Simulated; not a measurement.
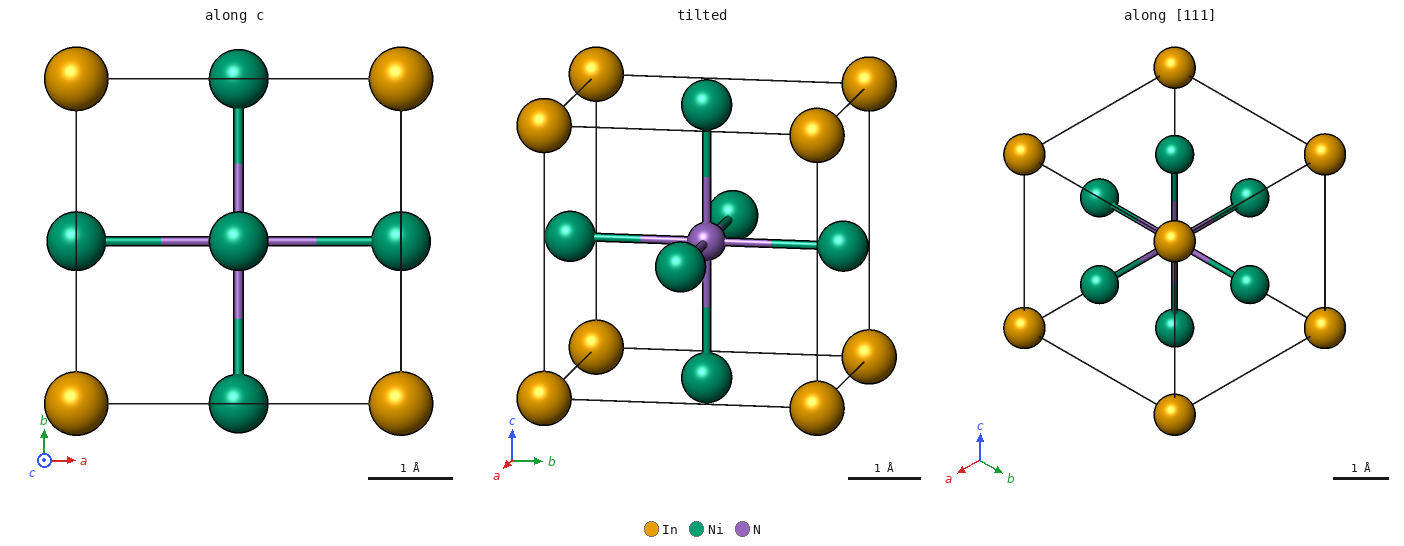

Drawn in the ball-and-stick manner and seen along the c axis, slightly off an axis and along [111]. One conventional unit cell is framed, with atoms on its boundary repeated.

The composition is InNi3N.

What structure family is shown?

Cubic antiperovskite.

Give the coordination environment of N.

Each N has six Ni in an octahedral arrangement at about 1.9 Å.

How far does the bonding extend?

The bonds build a three-dimensional framework; In atoms stand without bonds in the drawing.

Origin of the cell: a structure listed in the Materials Project. The picture shows the end point of a geometry optimisation with the program, DFT PBE, scalar-relativistic, plane waves, PAW.

Cost: the PBE cell relaxation behind this (5 atoms in its input) took 19 s of wall time on one thread of Arm Neoverse V2, with a peak memory of 0.39 GiB. The host was shared, and the program was a development build.
